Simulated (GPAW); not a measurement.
# NiCl2 (R-3m) in GPAW: reference runs

How does NiCl2 come out in PBE? The cell is run as given.

Everything below comes from runs of GPAW 26.7.0. Logs are shortened: lines on timing, memory, paths and dates and some standing lists are left out, and cuts for length are marked. The log counts tension as positive stress, the text compression.

## 1. The crystal as given

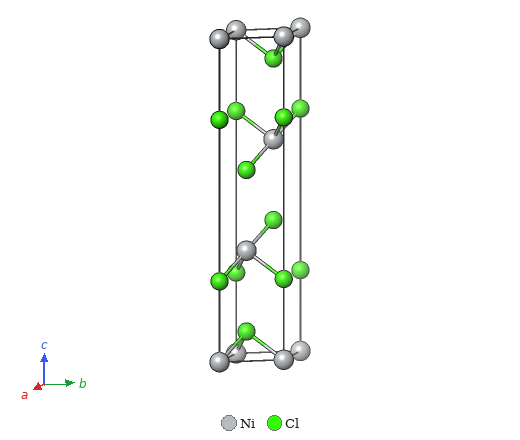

The structure, seen slightly off an axis (nickel light grey, chlorine green).

## 2. Single point, PBE, collinear spin, ferromagnetic start

Input file run.py:

```python
from ase import Atoms
from ase.dft.bandgap import bandgap
from ase.io import write
from ase.units import Bohr, GPa
from gpaw import GPAW, PW
from gpaw.elf import elf_from_dft_calculation

atoms = Atoms(['Ni', 'Cl', 'Cl'],
              cell=[[1.7715, 1.0227760019, 5.7783333333],
                    [-1.7715, 1.0227760019, 5.7783333333],
                    [0.0, -2.0455520037, 5.7783333333]],
              scaled_positions=[[0.0, 0.0, 0.0],
                                [0.75, 0.75, 0.75],
                                [0.25, 0.25, 0.25]],
              pbc=True)
atoms.set_initial_magnetic_moments([1.0, 0.0, 0.0])

calc = GPAW(mode=PW(600),
            xc='PBE',
            kpts={'size': (9, 9, 9), 'gamma': True},
            occupations={'name': 'fermi-dirac', 'width': 0.05},
            nbands=28,
            convergence={'density': 1e-05, 'energy': 1e-05},
            maxiter=150,
            txt='gpaw.txt')
atoms.calc = calc
energy = atoms.get_potential_energy()
forces = atoms.get_forces()
stress = atoms.get_stress()
calc.write('gs.gpw')
write('result.traj', atoms)
print(f'Energy: {energy:.6f} eV')
print('Forces (eV/A):')
print(forces.round(4))
print('Stress (GPa):', (stress / GPa).round(3))
print('Moments:', calc.get_magnetic_moments().round(3))
print('Fermi level:', round(calc.get_fermi_level(), 4), 'eV')
print(f'Gap: {bandgap(calc)[0]:.4f} eV, direct: {bandgap(calc, direct=True)[0]:.4f} eV')

# fields on the real-space grid
write('density.cube', atoms, data=calc.get_pseudo_density() * Bohr**3)
write('potential.cube', atoms, data=calc.get_electrostatic_potential())
write('spin.cube', atoms, data=(calc.get_pseudo_density(spin=0) - calc.get_pseudo_density(spin=1)) * Bohr**3)
write('elf.cube', atoms, data=elf_from_dft_calculation(calc).data)
```

Potentials or basis: GPAW PAW data sets (gpaw-data 1.2.1), pw.

Started as:

```bash
$ OMP_NUM_THREADS=1 python run.py
```

gpaw.txt:

```text
__  _  _
 | _ |_)|_||  |
 |__||  | ||/\| - 26.7.0

Input parameters:
  mode=PW(ecut=600.0),
  convergence={'density': 1e-05, 'energy': 1e-05},
  kpts=MonkhorstPack(size=(9, 9, 9), gamma=True),
  maxiter=150,
  nbands=28,
  occupations=Occupations(name='fermi-dirac', width=0.05),
  xc=XC(name='PBE')

Diagonalizing LCAO Hamiltonian
Converting LCAO to pw mode

       Cl

       Cl

       Ni

Atoms  # Å, Bohr magnetons
|   | symbol |        x |        y |         z |    initial magnetic moments |
|---|--------|----------|----------|-----------|-----------------------------|
| 0 |     Ni | 0.000000 | 0.000000 |  0.000000 | ( 0.0000,  0.0000,  1.0000) |
| 1 |     Cl | 0.000000 | 0.000000 | 13.001250 | ( 0.0000,  0.0000,  0.0000) |
| 2 |     Cl | 0.000000 | 0.000000 |  4.333750 | ( 0.0000,  0.0000,  0.0000) |

Unit cell  # Å
| periodic |         x |         y |        z |  lengths |    angles |
|----------|-----------|-----------|----------|----------|-----------|
|      yes |  1.771500 |  1.022776 | 5.778333 | 6.129716 | 33.596429 |
|      yes | -1.771500 |  1.022776 | 5.778333 | 6.129716 | 33.596429 |
|      yes |  0.000000 | -2.045552 | 5.778333 | 6.129716 | 33.596429 |

Number of symmetries: 12
Symmetry operations  # r_c * U_cc + t_c -> r_c
|    | kind |            matrix            |
|----|------|------------------------------|
|  0 |  E   |  1, 0, 0,  0, 1, 0,  0, 0, 1 |
|  1 |  σ   |  1, 0, 0,  0, 0, 1,  0, 1, 0 |
|  2 |  σ   |  0, 1, 0,  1, 0, 0,  0, 0, 1 |
|  3 |  C3  |  0, 1, 0,  0, 0, 1,  1, 0, 0 |
|  4 |  C3  |  0, 0, 1,  1, 0, 0,  0, 1, 0 |
|  5 |  σ   |  0, 0, 1,  0, 1, 0,  1, 0, 0 |
|  6 |  C2  |  0, 0,-1,  0,-1, 0, -1, 0, 0 |
|  7 |  S6  |  0, 0,-1, -1, 0, 0,  0,-1, 0 |
|  8 |  S6  |  0,-1, 0,  0, 0,-1, -1, 0, 0 |
|  9 |  C2  |  0,-1, 0, -1, 0, 0,  0, 0,-1 |
| 10 |  C2  | -1, 0, 0,  0, 0,-1,  0,-1, 0 |
| 11 |  i   | -1, 0, 0,  0,-1, 0,  0, 0,-1 |

BZ-sampling:
  Number of BZ points: 729
  Number of IBZ points: 85

  Monkhorst-Pack size: [9, 9, 9]
  Monkhorst-Pack shift: [0, 0, 0]

K-points  # in reciprocal-cell coordinates
|     |                                coordinates |     weight |
|-----|--------------------------------------------|------------|
|   0 | (  0.00000000,   0.00000000,   0.00000000) | 0.00137174 |
|   1 | (  0.11111111,   0.00000000,  -0.11111111) | 0.00823045 |
|   2 | (  0.11111111,   0.00000000,   0.00000000) | 0.00823045 |
|   3 | (  0.11111111,   0.11111111,  -0.11111111) | 0.00823045 |
|   4 | (  0.11111111,   0.11111111,   0.00000000) | 0.00823045 |
|   5 | (  0.11111111,   0.11111111,   0.11111111) | 0.00274348 |
|   6 | (  0.22222222,  -0.11111111,  -0.11111111) | 0.00823045 |
|   7 | (  0.22222222,   0.00000000,  -0.22222222) | 0.00823045 |
|   8 | (  0.22222222,   0.00000000,  -0.11111111) | 0.01646091 |
|   9 | (  0.22222222,   0.00000000,   0.00000000) | 0.00823045 |
| ... |                                            |            |
|  84 | (  0.44444444,   0.44444444,   0.44444444) | 0.00274348 |

Plane wave coefficients: 2117
Cutoff: 600.0 eV

Spin-components: 2 (collinear spins)
Bands:           28
Projectors:      16
Spin-degeneracy: 1
Datatype:        complex128

Parallelization:
  kpt:    1
  domain: 1
  band:   1

Density:
  Valence electrons: 30.0
  Components: 2
  Grid points: [35 35 35]
  Charge: 0.0  # |e|

Potential:
  Grid points: [35 35 35]

species:
  Ni:
    name:    Nickel
    Z:       28.0
    valence: 16
    core:    12
    charge:  0.0  # [|e|]
    compensation charges:
      type: gauss
      rc: 0.36  # [Å]
      lmax: 2
    cutoffs:
      filter: 2.14  # [Å]
      core: 1.98  # [Å]
    projectors
    | kind |    occ | energy [eV] | rcut [Å] |
    |------|--------|-------------|----------|
    |   4s |  2.000 |      -5.642 |    1.164 |
    |   3p |  6.000 |     -71.394 |    1.207 |
    |   4p |  0.000 |      -1.226 |    1.207 |
    |   3d |  8.000 |      -8.875 |    1.138 |
    |    s |        |      21.570 |    1.164 |
    |    d |        |      18.337 |    1.138 |

    Using partial waves for Ni as LCAO basis

  Cl:
    name:    Chlorine
    Z:       17.0
    valence: 7
    core:    10
    charge:  0.0  # [|e|]
    compensation charges:
      type: gauss
      rc: 0.25  # [Å]
      lmax: 2
    cutoffs:
      filter: 1.40  # [Å]
      core: 1.49  # [Å]
    projectors
    | kind |    occ | energy [eV] | rcut [Å] |
    |------|--------|-------------|----------|
    |   3s |  2.000 |     -20.689 |    0.794 |
    |   3p |  5.000 |      -8.594 |    0.794 |
    |    s |        |       6.523 |    0.794 |
    |    p |        |      18.617 |    0.794 |
    |    d |        |       0.000 |    0.794 |

    Using partial waves for Cl as LCAO basis

Reference energy: -66477.897239  # eV

eigensolver:
  PPCG
  Converge bands: occupied
  niter=2

density mixing:
  MSR1-Mixer
  Pratt-step length: 0.05
  Maximum mixing coefficient: 0.75
  Old densities: 10
  SVD Regularization: 0.005
  Good broyden scale: 1.0
  Trust region scale: 1.0
  Backstep threshold: 4.0
  History deletion threshold: 6.0
  Fourier metric: weight=20.0, sigma=0.015

occupation numbers:
  Fermi-Dirac:
    width: 0.0500  # eV

poisson solver:
  ecut: 4800.0  # eV

xc functional:
  name: PBE with 2 nearest neighbor stencil

convergence criteria:
- Maximum integral of absolute [dens]ity change: 1e-05 electrons / valence electron
- Maximum [total energy] change in last 3 cyles: 1e-05 eV / valence electron
- Maximum integral of absolute [eigenst]ate change: 4e-08 eV^2 / valence electron
maximum number of iterations: 150

SCF iterations
|iter     | |      energy | eigst |  dens |  magmom |
|---------|-|-------------|-------|-------|---------|
|iter:   1| |  -12.377466 | -0.16 |       |  +1.0003|
|iter:   2| |  -12.150128 | -1.79 | -1.13 |  +1.0280|
|iter:   3| |  -12.173868 | -2.69 | -1.17 |  +1.2126|
|iter:   4| |  -12.357962 | -2.71 | -1.27 |  +1.5360|
|iter:   5| |  -12.494431 | -2.61 | -1.51 |  +1.8472|
|iter:   6| |  -12.522239 | -2.93 | -1.89 |  +2.0230|
|iter:   7| |  -12.522423 | -4.42 | -2.41 |  +2.0166|
|iter:   8| |  -12.522451c| -5.76 | -2.62 |  +1.9992|
|iter:   9| |  -12.522328c| -5.58 | -2.85 |  +1.9914|
|iter:  10| |  -12.522328c| -5.88 | -3.31 |  +1.9967|
|iter:  11| |  -12.522330c| -7.36 | -3.79 |  +1.9994|
|iter:  12| |  -12.522330c| -7.99c| -4.38 |  +2.0000|
|iter:  13| |  -12.522330c| -8.49c| -5.08c|  +2.0000|

Converged in 13 steps
Energy contributions relative to reference atoms: (reference = -66477.897239)

Energy contributions:
  Kinetic:          13.440530
  Coulomb:         -12.057963
  Zero:              0.171267
  External:          0.000000
  Xc:              -14.076162
  Entropy:          -0.000001
  Spinorbit:         0.000000
  ----------------------------
  Free energy:     -12.522330
  Extrapolated:    -12.522330

dipole moment: (0.000000, -0.000000, -34.852034)  # |e|*Ang

Total magnetic moment: (0.000000, 0.000000, 2.000018)

Local magnetic moments
|        x |        y |        z |
|----------|----------|----------|
| 0.000000 | 0.000000 | 1.515813 |  # Ni   0
| 0.000000 | 0.000000 | 0.126795 |  # Cl   1
| 0.000000 | 0.000000 | 0.126795 |  # Cl   2

Fermi level: 2.916
Eigenvalues  # (at kpt = [0.000, 0.000, 0.000])
| band index |      eig [eV] | occ [0-1] |      eig [eV] | occ [0-1] |
|------------|---------------|-----------|---------------|-----------|
|          0 |       -61.749 |     1.000 |       -59.867 |     1.000 |
|        ... |               |           |               |           |
|          7 |        -1.096 |     1.000 |         0.088 |     1.000 |
|          8 |         0.766 |     1.000 |         1.421 |     1.000 |
|          9 |         0.766 |     1.000 |         1.422 |     1.000 |
|         10 |         1.076 |     1.000 |         1.497 |     1.000 |
|         11 |         1.176 |     1.000 |         1.782 |     1.000 |
|         12 |         1.176 |     1.000 |         1.791 |     1.000 |
[... 8 lines left out ...]
|         21 |        14.093 |     0.000 |        14.274 |     0.000 |
|         22 |        14.093 |     0.000 |        14.275 |     0.000 |
|        ... |               |           |               |           |
|         27 |        18.316 |     0.000 |        18.845 |     0.000 |

Gap: 1.158 eV
Transition (v -> c):
  (s=0, k=84, n=15, [0.44, 0.44, 0.44]) -> (s=1, k=67, n=14, [0.44, 0.22, 0.22])
Direct/indirect transitions are different
Direct gap: 1.235 eV
Transition at: (s=1, k=44, n=13, [0.44, -0.33, -0.33])

Forces  # eV/Ang
|       x |        y |        z |
|---------|----------|----------|
| 0.00000 | -0.00000 | -0.00000 |  # Ni   0
| 0.00000 | -0.00000 | -1.17773 |  # Cl   1
| 0.00000 |  0.00000 |  1.17773 |  # Cl   2

Stress tensor  # eV/Ang^3
|        x |         y |         z |
|----------|-----------|-----------|
| 0.025724 |  0.000000 |  0.000000 |
| 0.000000 |  0.025724 | -0.000000 |
| 0.000000 | -0.000000 |  0.035876 |

# Writing to gs.gpw (mode='')
```

Run time: 10 min. Hardware: 1 thread of Arm Neoverse V1, shared host; peak memory 0.42 GiB.

Results:

```
Free energy            : -12.5223 eV
Pressure               : -4.7 GPa
Largest force          : 1.178 eV/Å
Band gap on the k mesh : 1.16 eV, indirect (least direct gap 1.24 eV)
Net moment             : 2.00 μB per cell
Site moments           : Ni +1.52; Cl +0.13 μB
```

Forces on the atoms (eV/Å):
```
Ni   0.000  0.000  0.000
Cl   0.000  0.000 -1.178
Cl   0.000  0.000  1.178
```

Levels at points of the mesh, in eV from the valence-band top:
Spin up:
| k point | band 13 | band 14 | band 15 | band 16 | band 17 | band 18 | band 19 | band 20 |
| --- | --- | --- | --- | --- | --- | --- | --- | --- |
| (0.00, 0.00, 0.00) | -1.17 | -1.08 | -0.10 | -0.10 | 4.16 | 6.39 | 9.38 | 9.38 |
Spin down:
```csv
k point,band 11,band 12,band 13,band 14,band 15,band 16,band 17,band 18
"(0.00, 0.00, 0.00)",-0.84,-0.56,-0.55,-0.43,1.50,1.50,4.38,6.48
```

Axes a, b and c in the maps are those of the conventional cell.

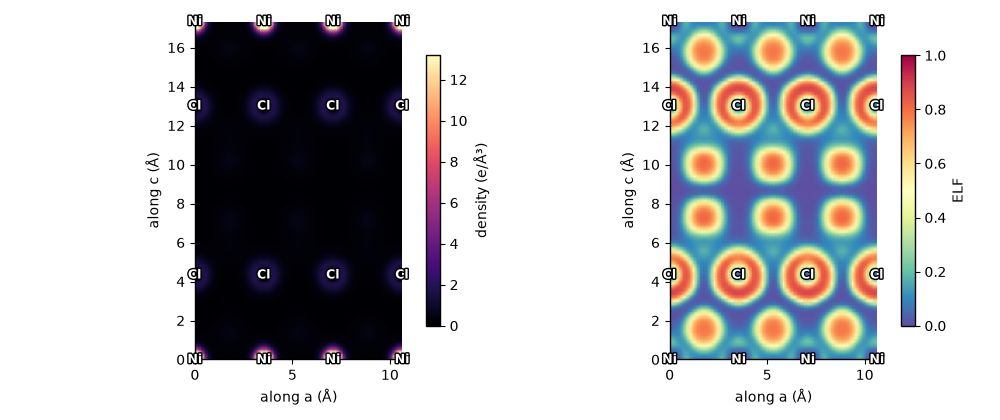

Density (left) and ELF (right) in the ac plane at y = 0.000 (fractional), which holds Ni and Cl. Only atoms in the plane are labelled; the density scale stops at 13.18 e/Å³. Both are smooth PAW fields of the valence electrons: close to the nuclei they are not physical.

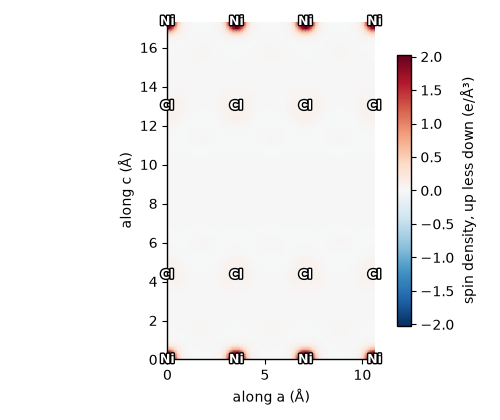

Spin density in the ac plane at y = 0.000 (fractional), which holds Ni and Cl.

Maxima of ELF: 0.89 beside Cl, off the lines to its neighbours, 0.9 Å from Cl; 0.87 on the Cl–Ni line, 0.8 Å from Cl; 0.82 in the shell around Cl, 0.8 Å from Cl.

Caveat: the stock nickel data set gives pressures a few GPa off other programs; an odd mesh through Γ misses points on the zone boundary, where band edges often lie; a cell with one magnetic atom can't hold antiferromagnetic order, which such compounds often take; the program warned that so skewed a cell can give wrong results.
